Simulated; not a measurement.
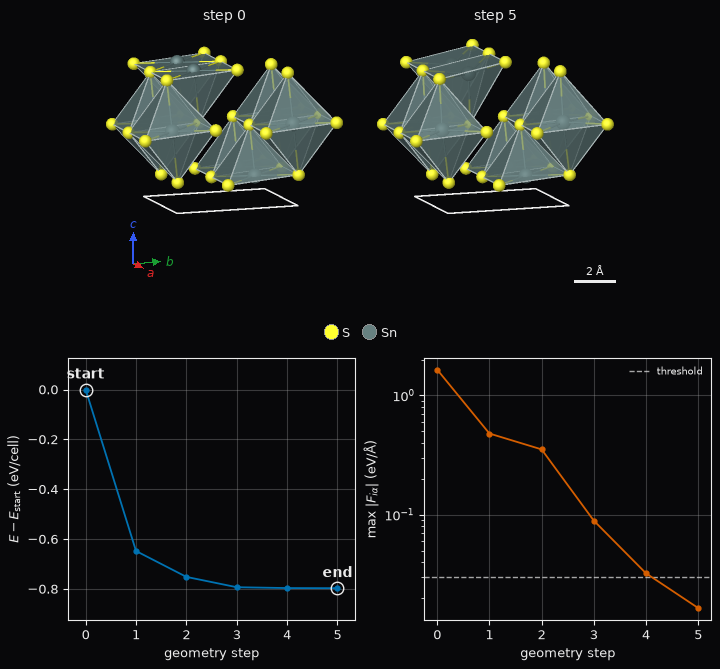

First and last geometry of a constrained relaxation of a slab of composition SnS2 (cut from the P-3m1 phase), with the history of the run. Style: polyhedral. Shown: the cell of the calculation, outlined in the plane, without the vacuum (origin shifted), slightly off an axis.

Case: clean slab, lower half held. The slab is the (1 0 1) face of SnS2. 8 atoms are held fixed.

Theory: DFT PBE+D3(BJ), scalar-relativistic, plane waves, PAW. Set-up: plane-wave cutoff 420 eV; k-point mesh 4 × 4 × 1; occupations gaussian; smearing width 0.05 eV; no spin polarisation; dipole correction; atoms relaxed in a fixed cell; force threshold 0.03 eV/Å; at most 70 steps.

Read the history and describe the run.

It converged. After 5 geometry steps the energy has fallen by 0.797 eV per cell of the calculation. Largest force component left free by the constraints: 1.6 eV/Å at the start, 0.017 eV/Å at the end. The largest moves, 0.43 Å, are those of S atoms. By element the largest moves are S 0.43 Å, Sn 0.23 Å. The cell doesn't change. Among the contacts that change: S–Sn 2.583 → 2.472 Å, S–Sn 2.583 → 2.670 Å, S–Sn 2.583 → 2.518 Å, S–Sn 2.583 → 2.648 Å. Bond angles that change, for instance: S–Sn–S 180.0° → 161.2°, S–Sn–S 90.5° → 106.4°, S–Sn–S 180.0° → 174.3°. Cost: 86 s on 4 threads of Intel(R) Xeon(R) 6975P-C (Granite Rapids), on a shared host, peak memory 2.6 GiB.
